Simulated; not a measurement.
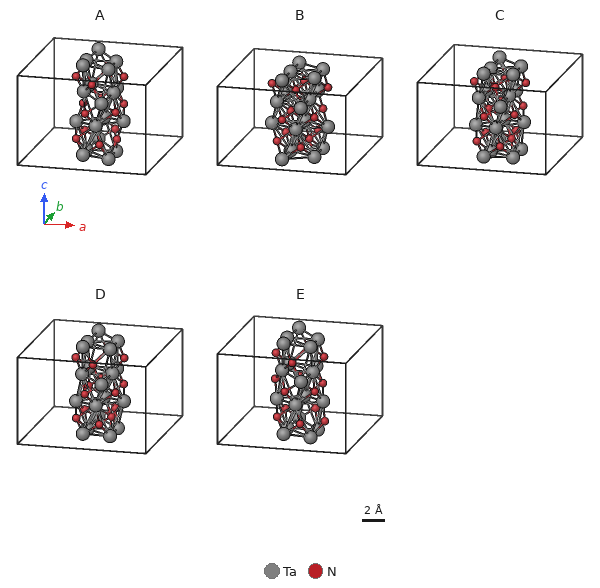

5 geometries from one relaxation of a wire of composition TaN, in shuffled order. The picture is a ball-and-stick view of the cell of the calculation, with the vacuum cut short (origin shifted), seen slightly off an axis.

Case: wire along [1 1 1], 28 atoms a period.

The calculation used an electronic-structure code, DFT PBE, scalar-relativistic, plane waves, PAW. Settings: plane-wave cutoff 420 eV; k-point mesh 1 × 1 × 7; occupations gaussian; smearing width 0.05 eV; no spin polarisation; cell relaxed at fixed a, b, alpha, beta, gamma; force threshold 0.02 eV/Å; at most 45 steps.

### Order the frames from highest to lowest energy.

B, C, D, A, E. They are steps 0, 6, 10, 19, 36, at +14.375 eV per cell of the calculation, +4.800 eV per cell of the calculation, +2.465 eV per cell of the calculation, +1.513 eV per cell of the calculation relative to the last. After 29 accepted moves (36 points after the start) the energy has fallen by 14.375 eV per cell of the calculation. The largest force component goes from 4.1 to 0.013 eV/Å. The line search rejected the trial steps at points 12, 15, 24, 26, 29 of the run, counted from 0. At 2 points the geometry stayed and the basis and grid were re-selected for the new cell (energy shift of 0.371 eV per cell of the calculation at most each time). The largest moves relative to the centre of the atoms, 1.55 Å, are those of N atoms. By element the largest moves are N 1.55 Å, Ta 0.54 Å. Along the periodic axis the drawn cell goes c 7.651 → 8.767 Å (+14.6 %). Some distances before and after: N–Ta 2.209 → 3.747 Å, N–Ta 2.209 → 3.466 Å, Ta–Ta 3.123 → 3.996 Å, Ta–Ta 3.123 → 3.949 Å. Near contacts open, among them: N–Ta (2.21 → 3.47 Å), N–Ta (2.21 → 3.75 Å). Bond angles that change, for instance: Ta–N–Ta 90.0° → 177.3°, Ta–N–Ta 180.0° → 101.5°, Ta–N–Ta 90.0° → 124.0°. The run took 16 min on 4 threads of Intel(R) Xeon(R) Platinum 8375C CPU @ 2.90GHz (Ice Lake), with other jobs on the host, peak memory 5.4 GiB.
